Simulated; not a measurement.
# CdSe (Cadmoselite) (P6_3mc): notebook, part 2 of 3

Earlier steps stand in the parts before.

### Step 3. Projected density of states, PBE exchange only (cell strained at random at fixed volume)

Input file input.yaml:

```yaml
crystal:
  lattice: { a: 4.2040208004, b: 4.317286486, c: 7.063539169, alpha: 90.0058550977, beta: 89.6554314722, gamma: 118.7374032646 }
  atoms:
    - { symbol: Cd, position: [0.6666666667, 0.3333333333, 0.5] }
    - { symbol: Cd, position: [0.3333333333, 0.6666666667, 0.0] }
    - { symbol: Se, position: [0.6666666667, 0.3333333333, 0.885] }
    - { symbol: Se, position: [0.3333333333, 0.6666666667, 0.385] }
kpoints:
  mp_grid: { grid: [7, 7, 4] }
  band_path:
    path: [[0.0, 0.0, -0.5], [0.0, 0.0, 0.0], [0.0, -0.5, 0.0]]
    npoints: 12
scf:
  occupations: { method: fermi_dirac, width: 0.1 }
hamiltonian:
  xc: { exchange: pbe, correlation: none }
  pseudopotentials: { kind: all_electron, lapw: { basis_error: 0.001 } }
output:
  forces: true
  stress: true
  eigenvalues: true
  fatbands: false
  dos: { projected: true, de: 0.2, e_range: [-10, 10] }
  populations: true
```

Potentials or basis: all-electron LAPW, scalar-relativistic.

On the command line:

```console
$ dft run input.yaml --threads 2 --pin off --max-ram 6144MiB --backend cpu --events-out ev --progress --plain --runs-dir out
```

The program printed:

```text
Warning: RAYON_NUM_THREADS=2 ignored (pool sized by the plan → 2); use --threads N
Cd: projections on atomic orbitals take those of the free atom 1s2 2s2 2p6 3s2 3p6 3d10 4s2 4p6 4d10 5s2, of charge +0.00 (hamiltonian.pseudopotentials.projection_atoms)
Se: projections on atomic orbitals take those of the free atom 1s2 2s2 2p6 3s2 3p6 3d10 4s2 4p4, of charge +0.00 (hamiltonian.pseudopotentials.projection_atoms)
LAPW: plane waves up to 8.715 Å⁻¹, error target 1.0e-3 eV per atom; small_component_spin mean_spin; Se in spheres of 1.239 Å, 24 of its electrons in bands, Dirac shells []; Cd in spheres of 1.334 Å, 20 of its electrons in bands, Dirac shells [] (how accurate: hamiltonian.pseudopotentials.lapw.basis_error, Limitations)
Engine: dft, aarch64-unknown-linux-gnu
Pseudopotentials: kind: all_electron
Pseudopotential: Cd, LAPW, valence charge 20, lapw/all_electron/scalar/gaussian/Cd, Koelling and Harmon's equation, gaussian nucleus
Pseudopotential: Se, LAPW, valence charge 24, lapw/all_electron/scalar/gaussian/Se, Koelling and Harmon's equation, gaussian nucleus
Functional definition: unnamed
  exchange = pbe_x
  correlation = 0
Crystal: 4 atoms, lattice volume = 112.410 Å³
Basis set: ecut = 289.3888357029571 eV, 1251 PW (Γ), exchange–correlation at level 2
Bands: 53, of which v1, the nominal top of the filled ones, is band 44 counted from 1 (43 counted from 0)
Symmetry: 1 space group operations
Space group: P1 (ITA 1), of the structure as read, at distance tolerance 4.8e-5 Å
k-points: 99 of 196 (time reversal used)
Non-local potential: Cd, projectors of the file, none
Non-local potential: Se, projectors of the file, none
Initial density: superposition of atomic densities (chi_scale 0.1, normalization cell, long waves kept (reshape's long-wave potential 0.00 eV rms))
Initial wavefunctions: plane waves of lowest kinetic energy (no species holds an atomic orbital)
Functional: x = pbe(κ = 0.804, μ = 0.2195149727645171), c = none
iter 1 solved again at ethr=2.99e-3 eV; its pass at ethr=1.00e-1 eV (dr2=2.63e0 eV) is discarded
SCF iter   1: F=—  HF=-436494.850723 eV  |F-HF|=—  |Δ(HF+E_count)|=         —  Δρ=3.26e-2  dr2=2.63e0  ethr=2.99e-3  ⟨swp⟩=2.0  Hψ=32624  notcnv=0
preconditioner: auto → Resta (q_TF=auto, 2.619 Å⁻¹)  ε∞=3.9  [insulator: Δε(μ)=1.182 eV  Ē_g=12.257 eV  σ=0.100 eV  W_gap=0.99  n_scr=34 (ndim 8)  ℏωp=21.0 eV  f_vac=0.198  D(μ)=0.00/eV (n_scr^D=0)  ε∞_Penn≈3.9]
SCF iter   2: F=—  HF=-436494.016742 eV  |F-HF|=—  |Δ(HF+E_count)|=   8.34e-1  Δρ=1.44e-2  dr2=5.05e-1  ethr=2.99e-3  ⟨swp⟩=2.0  Hψ=15939  notcnv=0
SCF iter   3: F=—  HF=-436493.926833 eV  |F-HF|=—  |Δ(HF+E_count)|=   8.99e-2  Δρ=6.74e-3  dr2=1.08e-1  ethr=5.74e-4  ⟨swp⟩=2.0  Hψ=15071  notcnv=0
iter 4 solved again at ethr=8.13e-6 eV; its pass at ethr=1.23e-4 eV (dr2=7.15e-3 eV) is discarded
SCF iter   4: F=—  HF=-436493.916965 eV  |F-HF|=—  |Δ(HF+E_count)|=   9.87e-3  Δρ=2.04e-3  dr2=7.15e-3  ethr=8.13e-6  ⟨swp⟩=2.0  Hψ=26609  notcnv=0
SCF iter   5: F=—  HF=-436493.915837 eV  |F-HF|=—  |Δ(HF+E_count)|=   1.13e-3  Δρ=5.71e-4  dr2=4.86e-4  ethr=8.12e-6  ⟨swp⟩=3.0  Hψ=15464  notcnv=0
SCF iter   6: F=—  HF=-436493.916003 eV  |F-HF|=—  |Δ(HF+E_count)|=   1.66e-4  Δρ=3.11e-4  dr2=1.80e-4  ethr=5.52e-7  ⟨swp⟩=2.9  Hψ=15217  notcnv=0
SCF iter   7: F=—  HF=-436493.916145 eV  |F-HF|=—  |Δ(HF+E_count)|=   1.42e-4  Δρ=9.30e-5  dr2=1.79e-5  ethr=2.05e-7  ⟨swp⟩=3.0  Hψ=15602  notcnv=0
SCF iter   8: F=—  HF=-436493.916157 eV  |F-HF|=—  |Δ(HF+E_count)|=   1.27e-5  Δρ=1.73e-5  dr2=5.21e-7  ethr=2.03e-8  ⟨swp⟩=3.0  Hψ=15682  notcnv=0
SCF iter   9: F=-436493.916158 eV  HF=-436493.916158 eV  |F-HF|=1.83e-8  |Δ(HF+E_count)|=   2.91e-7  Δρ=6.93e-6  dr2=8.61e-8  ethr=5.92e-10  ⟨swp⟩=3.0  Hψ=15524  notcnv=0
SCF 1 converged in 9 iterations: F = -436493.916158 eV  dr2 = 8.61e-8
NSCF: frozen V_eff on 25 k-points
SCF converged after 9 iterations
Free energy (F): -436493.916158 eV
Harris-Foulkes:  -436493.916158 eV  (|F-HF|=1.83e-8)
Internal energy: -436493.915114 eV  (E = F + TS)
E sigma→0 (E₀):  -436493.915636 eV
Entropy (-TS):   -0.001043 eV (-0.261 meV/atom)
Fermi energy:    10.070597 eV
--- Per-component energies (eV) ---
  E_band       = -4040.558596
  E_kinetic    = 454338.084223
  E_xc         = -12979.441212
  E_electrostatic = -877852.558126  (all electrons and nuclei)
  E_smearing   = -0.001043  (= −TS)
  E_closure    = 0.000000  (closes the sum)
  E_atoms      = -436487.631639  (free atoms, spherical and without spin; not in F)
  Σ components = -436493.916158   (vs F -436493.916158, Δ=0.00e0)
  Basis errors (estimates in eV, not in F): energy 4.9e-4 per atom: plane waves 4.6e-4 (2.7e-4 summed), levels above the bands 9.8e-39, relativity 1.4e-7, radial functions 3.3e-5, core shells 1.5e-6; eigenvalues (radial functions only) 9.8e-7; not estimated: angular momenta, meshes, grids; target (lapw.basis_error) 1.0e-3; muffin-tin radii Se 1.239 Å, Cd 1.334 Å
--- Forces (eV/Å), atoms counted from 1 ---
  atom   1  Cd     0.02854227    -0.33232818     0.42108267
  atom   2  Cd    -0.09723633     0.30353495     0.41921987
  atom   3  Se     0.10503307    -0.34792641    -0.41877966
  atom   4  Se    -0.03634423     0.37671743    -0.42149300
  max |Σ_I F_I| component: 2.99e-5 eV/Å
--- Stress (GPa, compression-positive) ---
       13.826537      -0.313623      -0.134079
       -0.313623      10.675460      -0.062393
       -0.134079      -0.062393       8.850961
  P = ⅓ Tr σ = 11.1177 GPa (111.177 kbar)
--- Band table (eV; the first three rows and the last of 99) ---
  k-point 0: bands = ["-196.8727", "-196.8724", "-136.4133", "-136.4132", "-136.4082", "-136.4075", "-136.3993", "-136.3989", "-91.8749", "-91.8746", "-52.9530", "-52.9527", "-52.9509", "-52.9506", "-52.9480", "-52.9471", "-36.7298", "-36.7295", "-36.7279", "-36.7277", "-36.7192", "-36.7191", "-36.7161", "-36.7155", "-36.7145", "-36.7139", "-2.9969", "-2.6385", "1.7327", "1.7508", "1.7881", "1.7935", "1.8249", "2.1016", "2.1075", "2.1673", "2.1679", "2.4348", "5.4021", "8.8772", "9.0051", "9.5636", "9.5839", "9.6996", "10.2835", "11.7560", "15.3998", "15.6672", "15.7121", "16.4868", "16.8257", "17.2985", "19.0470"]
  k-point 1: bands = ["-196.8727", "-196.8724", "-136.4133", "-136.4132", "-136.4082", "-136.4075", "-136.3993", "-136.3989", "-91.8749", "-91.8746", "-52.9530", "-52.9527", "-52.9509", "-52.9506", "-52.9480", "-52.9471", "-36.7298", "-36.7295", "-36.7279", "-36.7277", "-36.7192", "-36.7191", "-36.7161", "-36.7155", "-36.7145", "-36.7139", "-2.9444", "-2.6905", "1.7395", "1.7562", "1.7806", "1.7897", "1.8574", "2.1124", "2.1177", "2.1600", "2.1602", "2.2637", "5.8974", "8.4250", "8.9772", "9.1003", "9.4581", "9.5902", "11.2993", "11.8456", "15.2789", "15.4849", "15.8017", "16.2275", "16.5465", "16.5915", "19.2616"]
  k-point 2: bands = ["-196.8727", "-196.8724", "-136.4133", "-136.4132", "-136.4082", "-136.4075", "-136.3993", "-136.3989", "-91.8749", "-91.8746", "-52.9530", "-52.9527", "-52.9508", "-52.9506", "-52.9480", "-52.9471", "-36.7298", "-36.7295", "-36.7279", "-36.7277", "-36.7192", "-36.7191", "-36.7161", "-36.7155", "-36.7145", "-36.7139", "-2.8176", "-2.8169", "1.7572", "1.7591", "1.7720", "1.7727", "2.0010", "2.0014", "2.1389", "2.1391", "2.1407", "2.1410", "7.0433", "7.0438", "9.2075", "9.2123", "9.3361", "9.3408", "11.9211", "11.9223", "15.4330", "15.4375", "15.7790", "15.7898", "16.1007", "16.1080", "19.7965"]
  k-point 98: bands = ["-196.8727", "-196.8724", "-136.4133", "-136.4132", "-136.4082", "-136.4075", "-136.3993", "-136.3989", "-91.8749", "-91.8746", "-52.9532", "-52.9529", "-52.9508", "-52.9506", "-52.9480", "-52.9472", "-36.7299", "-36.7296", "-36.7279", "-36.7277", "-36.7192", "-36.7191", "-36.7161", "-36.7154", "-36.7145", "-36.7140", "-2.6358", "-2.5253", "1.8677", "1.8900", "1.9405", "1.9549", "2.0515", "2.0688", "2.1345", "2.1488", "2.2740", "2.5193", "5.6395", "6.1442", "7.4577", "7.7146", "8.3725", "8.7666", "12.8215", "13.6478", "14.7063", "15.0236", "15.9298", "16.4510", "17.1932", "18.1718", "19.1536"]
--- Löwdin populations: 4 sites ---
  site symbol       q [e]
     0     Cd     46.7703
     1     Cd     46.7703
     2     Se     35.0471
     3     Se     35.0471
  spilling = 0.002227 (of n_electrons = 164.000000)
```

Wall time 2.1 min (2 threads of Arm Neoverse V2, shared host); peak memory 1 GiB.

What came out:

* Free energy: -436493.9162 eV
* Pressure: 11.1 GPa
* Largest force: 0.566 eV/Å
* Band gap on the k mesh: 0.58 eV, direct
* Band gap along the path: 0.58 eV, direct
* Loewdin charges: Cd +1.23; Se -1.05 e

Forces in eV/Å, atoms in the order of the input:
```
Cd   0.029 -0.332  0.421
Cd  -0.097  0.304  0.419
Se   0.105 -0.348 -0.419
Se  -0.036  0.377 -0.421
```

Levels at the corners of the path, in eV from the valence-band top:
| point | band 40 | band 41 | band 42 | band 43 | band 44 | band 45 | band 46 | band 47 | band 48 | band 49 |
| --- | --- | --- | --- | --- | --- | --- | --- | --- | --- | --- |
| X | -2.66 | -0.49 | -0.49 | -0.36 | -0.36 | 2.22 | 2.22 | 5.73 | 5.74 | 6.08 |
| Γ | -0.82 | -0.69 | -0.14 | -0.12 | 0.00 | 0.58 | 2.06 | 5.70 | 5.97 | 6.01 |
| Y | -3.81 | -2.69 | -1.74 | -1.28 | -0.77 | 3.21 | 3.51 | 4.72 | 5.90 | 6.83 |

States per cell in windows of 0.5 eV (zero at the valence-band top; states under -8 eV left out):
```tsv
from (eV)	total	Cd2 4d	Cd1 4d	Se3 4p	Se4 4p	Cd2 5s	Cd1 5s
-8.0	16.09	7.78	7.78	0.24	0.24	0.02	0.02
-7.5	3.78	1.76	1.76	0.02	0.02	0.02	0.02
-7.0	0.07	0.03	0.03	0.00	0.00	0.00	0.00
-6.5	0.00	0.00	0.00	0.00	0.00	0.00	0.00
-6.0	0.00	0.00	0.00	0.00	0.00	0.00	0.00
-5.5	0.00	0.00	0.00	0.00	0.00	0.00	0.00
-5.0	0.00	0.00	0.00	0.00	0.00	0.00	0.00
-4.5	1.18	0.01	0.01	0.37	0.37	0.20	0.20
-4.0	1.64	0.03	0.03	0.51	0.51	0.24	0.24
-3.5	0.56	0.02	0.02	0.17	0.17	0.07	0.07
-3.0	0.68	0.01	0.01	0.27	0.27	0.04	0.04
-2.5	1.39	0.03	0.03	0.60	0.60	0.03	0.03
-2.0	1.83	0.04	0.04	0.82	0.82	0.02	0.02
-1.5	2.64	0.06	0.06	1.19	1.19	0.01	0.01
-1.0	1.65	0.04	0.04	0.75	0.75	0.00	0.00
-0.5	0.43	0.01	0.01	0.20	0.20	0.00	0.00
0.0	0.00	0.00	0.00	0.00	0.00	0.00	0.00
0.5	0.00	0.00	0.00	0.00	0.00	0.00	0.00
1.0	0.01	0.00	0.00	0.00	0.00	0.00	0.00
1.5	0.05	0.00	0.00	0.01	0.01	0.01	0.01
2.0	0.17	0.00	0.00	0.02	0.02	0.05	0.05
2.5	0.65	0.00	0.00	0.08	0.08	0.16	0.16
3.0	1.46	0.00	0.00	0.18	0.18	0.33	0.33
3.5	1.20	0.00	0.00	0.15	0.15	0.25	0.25
4.0	0.44	0.00	0.00	0.06	0.06	0.08	0.08
4.5	0.80	0.00	0.00	0.04	0.04	0.04	0.04
5.0	2.15	0.00	0.00	0.09	0.09	0.09	0.09
5.5	0.91	0.00	0.00	0.03	0.03	0.04	0.04
6.0	1.63	0.00	0.00	0.03	0.03	0.02	0.02
6.5	1.67	0.00	0.00	0.03	0.03	0.02	0.02
7.0	1.48	0.00	0.00	0.02	0.02	0.02	0.02
7.5	1.67	0.00	0.00	0.02	0.02	0.02	0.02
```

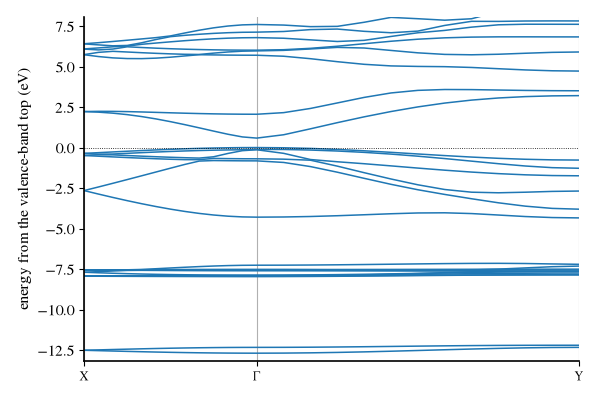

Bands along the path. Deeper bands lie below the picture.

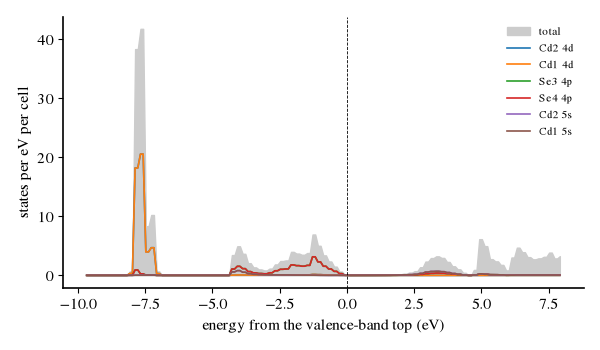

Density of states, up to where the computed bands end.

(Continued in part 3 of 3.)
